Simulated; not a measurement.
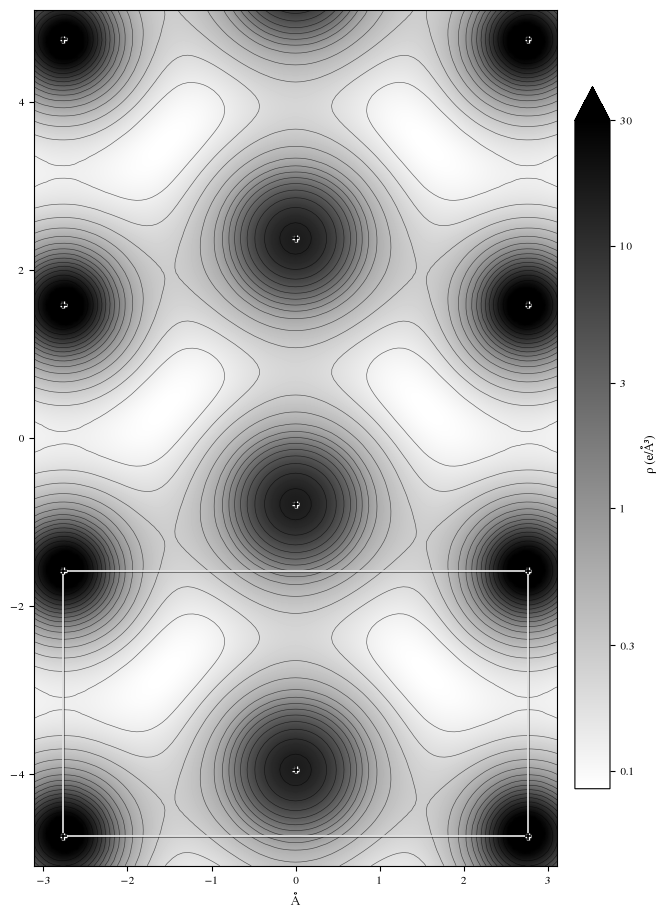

The valence electron density on a plane through atoms (crosses mark nuclei in the plane).

All numbers below come from DFT PBE, scalar-relativistic, plane waves, PAW.

Candidates:
A. GaSb, a = 5.53 Å, b = 5.53 Å, c = 3.16 Å, α = 90.00°, β = 90.00°, γ = 90.00°. Space group I-4m2; a cell that goes back to a database of computed crystals (as listed there, or changed since), not necessarily the ambient phase; PAW files of the earlier set (soft_1).
B. InSb, a = 5.72 Å, b = 5.72 Å, c = 3.62 Å, α = 90.00°, β = 90.00°, γ = 90.00°. Space group I-4m2; a cell that goes back to a database of computed crystals (as listed there, or changed since), not necessarily the ambient phase; PAW files of the earlier set (soft_1).

### Which system is this?

Candidate A: GaSb on the (010) plane of the conventional cell, which holds Ga and Sb. Ga–Sb (2.88 Å): the density is about 0.28 e/Å³ at the midpoint. Sb–Sb (3.16 Å): ρ at the midpoint is about 0.22 e/Å³.

Of two timed runs behind this (PBE single point; inputs of 2 atoms), the shorter needed 18 s of wall time and the longer 21 s, on one thread of Intel Xeon 6975P-C (Granite Rapids). The hosts were shared, and the program was a development build.
